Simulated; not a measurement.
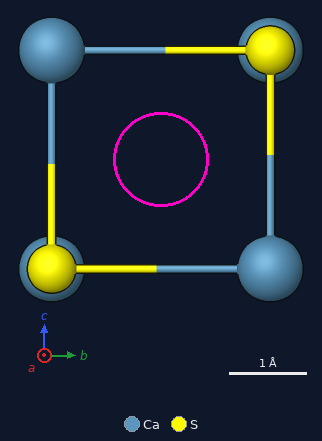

Perfect CaS. A ball-and-stick model of the atoms within 4.6 Å of one point, in a slice 5.0 Å thick across the line of sight, seen along the a axis.

Level of theory: DFT PBE, scalar-relativistic, plane waves, PAW. Settings: plane-wave cutoff 420 eV; k-point mesh 2 × 2 × 2; occupations gaussian; smearing width 0.01 eV; mesh shifted by (0.5, 0.5, 0.5); no spin polarisation. The cell is small and the k-mesh coarse, so the numbers are rough. The axes drawn are those of the host's conventional cell.

An extra calcium atom is put between the host's atoms (an interstitial) at the ringed place, in charge state 0. The supercell has 32 sites, and the atoms are relaxed at the host's cell.

Q: How do the neighbours respond?

A: The Ca atom starts with 4 Ca at 2.47 Å, 4 S at 2.47 Å around its place and ends with 4 S at 2.54 Å, 4 Ca at 2.91 Å. Of the host's atoms, a calcium atom moves furthest from its site, by 0.43 Å. Relaxing the atoms from the host's sites lowers the energy by 2.34 eV. At a tolerance of 0.02 Å the relaxed supercell has space group I-43m.

The relaxed defect, seen from the same direction:

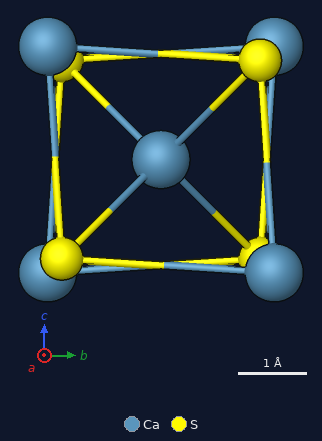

Wall-clock times, where recorded: PBE single point (32 atoms), 1.7 s; PBE relaxation (33 atoms), 19 s. They ran on 4 threads of AMD EPYC 9R45 (Zen 5). The times give a sense of scale, and aren't a controlled comparison. The machines were shared, and the program was a development build.
